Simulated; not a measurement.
## Single-point calculation of Co (part 2 of 3)

Co (4 atoms in the cell); DFT, PBE, PAW with the program's default frozen-core files, scalar-relativistic; cutoff 420 eV, 13×8×13 k-mesh, Fermi–Dirac smearing of 0.08 eV, non-collinear spins. The structure derives from a Materials Project entry. It belongs to a series of runs on one base structure; here: moments marked - in ++-- held at 135 degrees to the others, PAW files.

Geometry of the input (Å; fractional positions):
```
2.4874  0.0000  0.0000
0.0000  4.3082  0.0000
1.2437  2.1541  4.0633
Co 0.3701  0.0367  0.2599
Co 0.8701  0.5367  0.2599
Co 0.6299  0.9633  0.7401
Co 0.1299  0.4633  0.7401
```

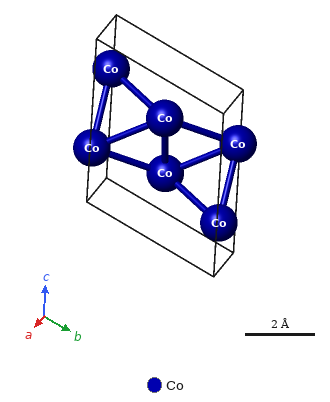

**Figure 1.** The input geometry (ball-and-stick view of the reduced cell, seen slightly off an axis).

### Log, continued
```
SCF iter   1: F=-20503.404667 eV  HF=-20503.782500 eV  |F-HF|=3.78e-1  |Δ(HF+E_count)|=         —  Δρ=5.52e-2  dr2=7.39e-1  dr2_m=3.06e-1  ethr=1.08e-3  |M|=2.41e0 ∫|m|=5.53e0 μB  |m|>n=0.0e0 m-floor=0.0e0 τ_xc=1.4e-2 mc-row=0.0e0  β_m=0.30  ⟨swp⟩=1.4  Hψ=121583  notcnv=0
preconditioner: auto → Kerker (q_TF=auto, 2.939 Å⁻¹)  [metal: Δε(μ)=0.001 eV  Ē_g=5.141 eV  σ=0.080 eV  W_gap=0.00  n_scr=20 (ndim 8)  ℏωp=33.8 eV  f_vac=0.000  D(μ)=8.14/eV (n_scr^D=142)]
spin=Noncollinear: Kerker preconditioning applied to the charge; magnetization (m_x, m_y, m_z) channels mix plain (no charge-response kernel on spin).
SCF iter   2: F=-20503.711329 eV  HF=-20503.752572 eV  |F-HF|=4.12e-2  |Δ(HF+E_count)|=   2.99e-2  Δρ=3.05e-2  dr2=1.62e-1  dr2_m=1.20e-1  ethr=1.08e-3  |M|=2.16e0 ∫|m|=5.46e0 μB  |m|>n=0.0e0 m-floor=0.0e0 τ_xc=1.5e-2 mc-row=0.0e0  β_m=0.46  ⟨swp⟩=2.9  Hψ=47413  notcnv=0  defer=1
SCF iter   3: F=-20503.785767 eV  HF=-20503.790572 eV  |F-HF|=4.80e-3  |Δ(HF+E_count)|=   3.80e-2  Δρ=2.54e-2  dr2=4.12e-2  dr2_m=9.66e-2  ethr=2.39e-4  |M|=2.28e0 ∫|m|=5.37e0 μB  |m|>n=0.0e0 m-floor=0.0e0 τ_xc=1.8e-2 mc-row=0.0e0  β_m=0.51  ⟨swp⟩=2.0  Hψ=51474  notcnv=0  defer=317
SCF iter   4: F=-20503.822742 eV  HF=-20503.820644 eV  |F-HF|=2.10e-3  |Δ(HF+E_count)|=   3.01e-2  Δρ=1.85e-2  dr2=6.65e-3  dr2_m=4.56e-2  ethr=6.06e-5  |M|=1.89e0 ∫|m|=5.23e0 μB  |m|>n=0.0e0 m-floor=0.0e0 τ_xc=2.0e-2 mc-row=0.0e0  β_m=0.53  ⟨swp⟩=2.0  Hψ=48894  notcnv=0  defer=366
SCF iter   5: F=-20503.807506 eV  HF=-20503.818375 eV  |F-HF|=1.09e-2  |Δ(HF+E_count)|=   2.27e-3  Δρ=9.52e-3  dr2=1.71e-2  dr2_m=1.06e-2  ethr=9.78e-6  |M|=2.04e0 ∫|m|=5.18e0 μB  |m|>n=0.0e0 m-floor=0.0e0 τ_xc=2.0e-2 mc-row=0.0e0  β_m=0.67  ⟨swp⟩=2.0  Hψ=56854  notcnv=0  defer=369
SCF iter   6: F=-20503.818532 eV  HF=-20503.819076 eV  |F-HF|=5.44e-4  |Δ(HF+E_count)|=   7.01e-4  Δρ=5.11e-3  dr2=3.63e-3  dr2_m=3.48e-3  ethr=9.78e-6  |M|=1.91e0 ∫|m|=5.02e0 μB  |m|>n=0.0e0 m-floor=0.0e0 τ_xc=2.0e-2 mc-row=0.0e0  β_m=0.83  ⟨swp⟩=2.0  Hψ=60133  notcnv=0  defer=369
SCF iter   7: F=-20503.818075 eV  HF=-20503.820580 eV  |F-HF|=2.50e-3  |Δ(HF+E_count)|=   1.50e-3  Δρ=4.40e-3  dr2=3.10e-3  dr2_m=2.39e-3  ethr=5.34e-6  |M|=1.89e0 ∫|m|=4.97e0 μB  |m|>n=0.0e0 m-floor=0.0e0 τ_xc=1.9e-2 mc-row=0.0e0  β_m=0.92  ⟨swp⟩=2.2  Hψ=57643  notcnv=0  defer=368
SCF iter   8: F=-20503.819206 eV  HF=-20503.819193 eV  |F-HF|=1.28e-5  |Δ(HF+E_count)|=   1.39e-3  Δρ=1.36e-3  dr2=9.58e-5  dr2_m=2.40e-4  ethr=4.56e-6  |M|=1.89e0 ∫|m|=4.91e0 μB  |m|>n=0.0e0 m-floor=0.0e0 τ_xc=1.9e-2 mc-row=0.0e0  β_m=0.96  ⟨swp⟩=2.0  Hψ=42646  notcnv=0  defer=368
SCF iter   9: F=-20503.818948 eV  HF=-20503.818955 eV  |F-HF|=7.52e-6  |Δ(HF+E_count)|=   2.38e-4  Δρ=5.95e-4  dr2=2.69e-5  dr2_m=4.77e-5  ethr=1.41e-7  |M|=1.89e0 ∫|m|=4.89e0 μB  |m|>n=0.0e0 m-floor=0.0e0 τ_xc=1.9e-2 mc-row=0.0e0  β_m=0.98  ⟨swp⟩=2.0  Hψ=43889  notcnv=0  defer=368
SCF iter  10: F=-20503.818658 eV  HF=-20503.818656 eV  |F-HF|=2.26e-6  |Δ(HF+E_count)|=   3.00e-4  Δρ=3.23e-4  dr2=8.23e-7  dr2_m=1.29e-5  ethr=3.96e-8  |M|=1.89e0 ∫|m|=4.86e0 μB  |m|>n=0.0e0 m-floor=0.0e0 τ_xc=1.8e-2 mc-row=0.0e0  β_m=0.99  ⟨swp⟩=2.2  Hψ=48153  notcnv=0  defer=368
SCF iter  11: F=-20503.818710 eV  HF=-20503.818710 eV  |F-HF|=4.27e-7  |Δ(HF+E_count)|=   5.44e-5  Δρ=1.59e-4  dr2=1.01e-7  dr2_m=3.11e-6  ethr=1.21e-9  |M|=1.89e0 ∫|m|=4.86e0 μB  |m|>n=0.0e0 m-floor=0.0e0 τ_xc=1.8e-2 mc-row=0.0e0  β_m=0.99  ⟨swp⟩=2.1  Hψ=51188  notcnv=0  defer=368
SCF iter  12: F=-20503.818764 eV  HF=-20503.818764 eV  |F-HF|=5.87e-8  |Δ(HF+E_count)|=   5.44e-5  Δρ=2.62e-5  dr2=6.60e-8  dr2_m=4.94e-8  ethr=1.47e-10  |M|=1.89e0 ∫|m|=4.87e0 μB  |m|>n=0.0e0 m-floor=0.0e0 τ_xc=1.8e-2 mc-row=0.0e0  β_m=0.85  ⟨swp⟩=3.0  Hψ=82089  notcnv=0
SCF iter  13: F=-20503.818760 eV  HF=-20503.818760 eV  |F-HF|=6.88e-10  |Δ(HF+E_count)|=   4.34e-6  Δρ=5.69e-6  dr2=7.43e-9  dr2_m=5.61e-9  ethr=9.70e-11  |M|=1.89e0 ∫|m|=4.87e0 μB  |m|>n=0.0e0 m-floor=0.0e0 τ_xc=1.8e-2 mc-row=0.0e0  ⟨swp⟩=2.1  Hψ=58051  notcnv=0
Constraint outer step 1 at iter 13: max|Δm| = 4.56e-2 μB  λ_eff = 1.000 eV/μB²  [c0 t3: gradient δμ = +9.125e-2 eV/μB]
Mixer restart at iter 13: flushing history
SCF iter  14: F=-20503.906969 eV  HF=-20503.856989 eV  |F-HF|=5.00e-2  |Δ(HF+E_count)|=         —  Δρ=6.07e-2  dr2=2.55e-4  dr2_m=4.59e-1  ethr=1.09e-11  |M|=1.08e0 ∫|m|=4.81e0 μB  |m|>n=0.0e0 m-floor=0.0e0 τ_xc=1.6e-2 mc-row=0.0e0  β_m=0.85  ⟨swp⟩=6.3  Hψ=135078  notcnv=0  defer=415
SCF iter  15: F=-20504.345585 eV  HF=-20504.026783 eV  |F-HF|=3.19e-1  |Δ(HF+E_count)|=   1.70e-1  Δρ=1.50e-1  dr2=3.76e-3  dr2_m=2.92e0  ethr=3.76e-7  |M|=3.25e0 ∫|m|=5.14e0 μB  |m|>n=0.0e0 m-floor=0.0e0 τ_xc=2.1e-2 mc-row=0.0e0  β_m=0.04  ⟨swp⟩=3.1  Hψ=75543  notcnv=0  defer=415  recentre
SCF iter  16: F=-20503.893952 eV  HF=-20503.850639 eV  |F-HF|=4.33e-2  |Δ(HF+E_count)|=   1.76e-1  Δρ=5.65e-2  dr2=2.32e-4  dr2_m=3.98e-1  ethr=3.76e-7  |M|=1.12e0 ∫|m|=4.81e0 μB  |m|>n=0.0e0 m-floor=0.0e0 τ_xc=1.6e-2 mc-row=0.0e0  β_m=0.03  ⟨swp⟩=3.0  Hψ=77599  notcnv=0  defer=433
SCF iter  17: F=-20503.884175 eV  HF=-20503.845826 eV  |F-HF|=3.83e-2  |Δ(HF+E_count)|=   4.81e-3  Δρ=5.32e-2  dr2=1.90e-4  dr2_m=3.52e-1  ethr=3.41e-7  |M|=1.15e0 ∫|m|=4.81e0 μB  |m|>n=0.0e0 m-floor=0.0e0 τ_xc=1.6e-2 mc-row=0.0e0  β_m=0.04  ⟨swp⟩=1.0  Hψ=31051  notcnv=0  defer=426
SCF iter  18: F=-20503.863255 eV  HF=-20503.835765 eV  |F-HF|=2.75e-2  |Δ(HF+E_count)|=   1.01e-2  Δρ=4.53e-2  dr2=3.82e-4  dr2_m=2.55e-1  ethr=2.80e-7  |M|=1.24e0 ∫|m|=4.81e0 μB  |m|>n=0.0e0 m-floor=0.0e0 τ_xc=1.6e-2 mc-row=0.0e0  β_m=0.10  ⟨swp⟩=2.0  Hψ=55973  notcnv=0  defer=426
SCF iter  19: F=-20503.805408 eV  HF=-20503.804586 eV  |F-HF|=8.22e-4  |Δ(HF+E_count)|=   3.12e-2  Δρ=9.45e-3  dr2=3.00e-4  dr2_m=1.05e-2  ethr=2.80e-7  |M|=1.63e0 ∫|m|=4.85e0 μB  |m|>n=0.0e0 m-floor=0.0e0 τ_xc=1.8e-2 mc-row=0.0e0  β_m=0.07  ⟨swp⟩=3.0  Hψ=65079  notcnv=0  defer=428
SCF iter  20: F=-20503.801593 eV  HF=-20503.801513 eV  |F-HF|=8.04e-5  |Δ(HF+E_count)|=   3.07e-3  Δρ=1.52e-3  dr2=1.58e-6  dr2_m=3.28e-4  ethr=2.80e-7  |M|=1.72e0 ∫|m|=4.85e0 μB  |m|>n=0.0e0 m-floor=0.0e0 τ_xc=1.7e-2 mc-row=0.0e0  β_m=0.19  ⟨swp⟩=2.2  Hψ=50862  notcnv=0  defer=428
SCF iter  21: F=-20503.801876 eV  HF=-20503.801820 eV  |F-HF|=5.56e-5  |Δ(HF+E_count)|=   3.07e-4  Δρ=1.71e-3  dr2=1.68e-5  dr2_m=4.66e-4  ethr=2.33e-9  |M|=1.70e0 ∫|m|=4.84e0 μB  |m|>n=0.0e0 m-floor=0.0e0 τ_xc=1.7e-2 mc-row=0.0e0  β_m=0.19  ⟨swp⟩=2.9  Hψ=62215  notcnv=0  defer=423
SCF iter  22: F=-20503.801808 eV  HF=-20503.801769 eV  |F-HF|=3.95e-5  |Δ(HF+E_count)|=   5.12e-5  Δρ=1.51e-3  dr2=1.81e-5  dr2_m=4.09e-4  ethr=2.33e-9  |M|=1.70e0 ∫|m|=4.84e0 μB  |m|>n=0.0e0 m-floor=0.0e0 τ_xc=1.7e-2 mc-row=0.0e0  β_m=0.53  ⟨swp⟩=2.9  Hψ=69689  notcnv=0  defer=421
SCF iter  23: F=-20503.801681 eV  HF=-20503.801670 eV  |F-HF|=1.02e-5  |Δ(HF+E_count)|=   9.85e-5  Δρ=1.20e-3  dr2=1.77e-5  dr2_m=2.72e-4  ethr=2.33e-9  |M|=1.70e0 ∫|m|=4.82e0 μB  |m|>n=0.0e0 m-floor=0.0e0 τ_xc=1.7e-2 mc-row=0.0e0  β_m=0.25  ⟨swp⟩=3.0  Hψ=69876  notcnv=0  defer=418
SCF iter  24: F=-20503.801416 eV  HF=-20503.801425 eV  |F-HF|=9.11e-6  |Δ(HF+E_count)|=   2.45e-4  Δρ=9.21e-4  dr2=2.10e-5  dr2_m=1.02e-4  ethr=2.33e-9  |M|=1.70e0 ∫|m|=4.80e0 μB  |m|>n=0.0e0 m-floor=0.0e0 τ_xc=1.6e-2 mc-row=0.0e0  β_m=0.88  ⟨swp⟩=3.0  Hψ=70975  notcnv=0  defer=417
SCF iter  25: F=-20503.801196 eV  HF=-20503.801203 eV  |F-HF|=6.86e-6  |Δ(HF+E_count)|=   2.23e-4  Δρ=6.83e-4  dr2=1.24e-5  dr2_m=6.33e-5  ethr=2.33e-9  |M|=1.68e0 ∫|m|=4.76e0 μB  |m|>n=0.0e0 m-floor=0.0e0 τ_xc=1.6e-2 mc-row=0.0e0  β_m=0.80  ⟨swp⟩=3.0  Hψ=71175  notcnv=0  defer=416
SCF iter  26: F=-20503.801389 eV  HF=-20503.801389 eV  |F-HF|=2.24e-7  |Δ(HF+E_count)|=   1.86e-4  Δρ=5.12e-5  dr2=1.92e-7  dr2_m=4.27e-7  ethr=2.33e-9  |M|=1.67e0 ∫|m|=4.76e0 μB  |m|>n=0.0e0 m-floor=0.0e0 τ_xc=1.6e-2 mc-row=0.0e0  β_m=0.90  ⟨swp⟩=2.0  Hψ=57532  notcnv=0  defer=416
SCF iter  27: F=-20503.801405 eV  HF=-20503.801405 eV  |F-HF|=2.24e-8  |Δ(HF+E_count)|=   1.61e-5  Δρ=7.15e-5  dr2=1.54e-7  dr2_m=6.83e-7  ethr=2.82e-10  |M|=1.67e0 ∫|m|=4.76e0 μB  |m|>n=0.0e0 m-floor=0.0e0 τ_xc=1.6e-2 mc-row=0.0e0  β_m=0.95  ⟨swp⟩=2.0  Hψ=55606  notcnv=0  defer=415
iter 28 did not close the SCF: its close was put off for a magnetic moment that had not settled (scf_convergence_deferred on its scf_iter line)
SCF iter  28: F=-20503.801391 eV  HF=-20503.801391 eV  |F-HF|=2.57e-9  |Δ(HF+E_count)|=   1.37e-5  Δρ=2.10e-5  dr2=8.19e-9  dr2_m=5.55e-8  ethr=1.47e-10  |M|=1.67e0 ∫|m|=4.76e0 μB  |m|>n=0.0e0 m-floor=0.0e0 τ_xc=1.6e-2 mc-row=0.0e0  β_m=0.86  ⟨swp⟩=1.0  Hψ=75177  notcnv=0
SCF iter  29: F=-20503.801383 eV  HF=-20503.801383 eV  |F-HF|=1.65e-9  |Δ(HF+E_count)|=   8.17e-6  Δρ=7.32e-6  dr2=4.53e-9  dr2_m=7.34e-9  ethr=1.21e-11  |M|=1.68e0 ∫|m|=4.76e0 μB  |m|>n=0.0e0 m-floor=0.0e0 τ_xc=1.6e-2 mc-row=0.0e0  ⟨swp⟩=1.0  Hψ=87508  notcnv=0
SCF 1 converged in 29 iterations: F = -20503.801383 eV  dr2 = 4.53e-9
  greatest PAW one-centre occupation: 1.000 electrons in one spin orbital (limit 2), on the Co atom at site 3 (counted from 0), in its partial waves of l = 0
SCF converged after 29 iterations
Stability not checked: this state was not tested for a lower state beside it, because a magnetisation constraint still acts at the end of the SCF (magnetization_constraint; see scf.lower_state_search)
Magnetization: |M| = 1.6751 μB,  M = (+1.5476, -0.0000, +0.6410) μB
Absolute magnetization: 4.7636 μB (∫|m|, with the PAW one-centre terms)
  site 0: m = (-0.0043, -0.0000, +1.1503) μB, |m| = 1.1503 μB  (R = 1.00 Å)
  site 1: m = (-0.0043, -0.0000, +1.1503) μB, |m| = 1.1503 μB  (R = 1.00 Å)
  site 2: m = (+0.8103, -0.0000, -0.8164) μB, |m| = 1.1503 μB  (R = 1.00 Å)
  site 3: m = (+0.8103, -0.0000, -0.8164) μB, |m| = 1.1503 μB  (R = 1.00 Å)
--- Magnetisation constraints (ε_frz = 1.0e-4 eV) ---
  site  kind           target                            achieved (μB)             |Δ|max (μB)  g (eV/μB)                     λ_eff  esc  ok   flags
  0     per_site_axis  ê (+0.000, +0.000, +1.000) ≥0.00  (-0.004, +0.000, +1.150)  4.29e-3      (+8.3e-2, +3.8e-37, +0.0e0)   1.000  0    yes
  1     per_site_axis  ê (+0.000, +0.000, +1.000) ≥0.00  (-0.004, +0.000, +1.150)  4.29e-3      (+8.3e-2, +3.8e-37, +0.0e0)   1.000  0    yes
  2     per_site_axis  ê (+0.707, +0.000, -0.707) ≥0.00  (+0.810, -0.000, -0.816)  3.03e-3      (+5.8e-2, -3.8e-37, +5.8e-2)  1.000  0    yes
  3     per_site_axis  ê (+0.707, +0.000, -0.707) ≥0.00  (+0.810, -0.000, -0.816)  3.03e-3      (+5.8e-2, -3.8e-37, +5.8e-2)  1.000  0    yes
Free energy (F): -20503.801383 eV
Harris-Foulkes:  -20503.801383 eV  (|F-HF|=1.65e-9)
Internal energy: -20503.603583 eV  (E = F + TS)
E sigma→0 (E₀):  -20503.702483 eV
Entropy (-TS):   -0.197800 eV (-49.450 meV/atom)
Fermi energy:    18.646579 eV
--- Per-component energies (eV) ---
  E_band       = -981.740367
  E_kinetic    = 1814.986189
  E_local      = -11373.139668  (includes V_loc(G=0)·N_el)
  E_nonlocal   = 1814.291525
  E_hartree    = 4767.048574
  E_xc         = -636.066671
  E_vxc        = -820.822782  (∫ρ·V_xc dr)
  E_paw        = -6058.403158  (= ΣΔE_a)
  E_vpaw       = -1951.159339  (= ΣTr[D̂ρ^β])
  E_aug_tail   = 0.000312  (compensation charges beyond the density's cutoff)
  E_constr_dc  = -0.001426  (∫m·b dr)
  E_ewald      = -10832.320693
  E_smearing   = -0.197800  (= −TS)
  E_closure    = 0.000008  (closes the sum)
  E_penalty    = -0.001500  (constraint; not in F)
  Σ components = -20503.801383   (vs F -20503.801383, Δ=0.00e0)
settings of this run that can trade accuracy for cost: output.eigenvalues: false. Do not mix this run's numbers with those of runs without the same settings; the input reference describes each key
```

### File rho_z.tsv
```
# z_ang	rho[e/angstrom^3]	m_x[e/angstrom^3]	m_y[e/angstrom^3]	m_z[e/angstrom^3]	m_norm[e/angstrom^3]
# format = dft-planar-average/11
# lattice	2.487364874	0.000000000	0.000000000
# lattice	0.000000000	4.308242338	0.000000000
# lattice	1.243682437	2.154121169	4.063289503
# sites	4
# site	27	1.243682437	0.718040390	1.055890474
# site	27	2.487364874	2.872161559	1.055890474
# site	27	2.487364874	5.744323118	3.007399030
# site	27	1.243682437	3.590201949	3.007399030
0.000000	2.764913e-1	-1.739898e-3	-1.044884e-37	-7.206892e-4	8.363960e-3
0.148880	2.916984e-1	-2.568578e-3	-1.578185e-31	3.535024e-3	1.014555e-2
0.297761	3.510881e-1	-2.251339e-3	-3.930069e-29	1.057543e-2	1.616022e-2
0.446641	4.920364e-1	-1.269130e-3	-1.121731e-28	2.324627e-2	2.839004e-2
0.595521	7.838051e-1	-3.471396e-4	-1.659994e-28	4.561015e-2	5.050284e-2
0.744401	1.343218e0	-3.480425e-7	-1.509008e-28	8.639323e-2	9.106519e-2
0.893282	2.272423e0	-3.194054e-4	-6.967294e-29	1.572926e-1	1.617801e-1
1.042162	3.420648e0	-7.618598e-4	2.766800e-29	2.499797e-1	2.543522e-1
1.191042	4.192295e0	-8.016943e-4	8.125914e-29	3.142599e-1	3.185687e-1
1.339923	4.001467e0	-7.468724e-4	5.423583e-29	2.986138e-1	3.027661e-1
1.488803	3.006631e0	-6.706614e-4	-3.967684e-29	2.166903e-1	2.207593e-1
1.637683	1.897881e0	-5.927644e-4	-1.361893e-28	1.283843e-1	1.325662e-1
1.786563	1.114938e0	-1.081652e-3	-1.712359e-28	6.911650e-2	7.365030e-2
```

Cost: the run behind this (4 atoms in its input) took 2.5 min on 2 threads of AMD EPYC 9R45 (Zen 5), with a peak memory of 2 GiB. The command was `dft run input.yaml --threads 2 --pin off --max-ram 6144MiB --backend cpu --events-out ev --progress --plain --runs-dir out`. The host was shared, so the time is rough. The program was a development build.
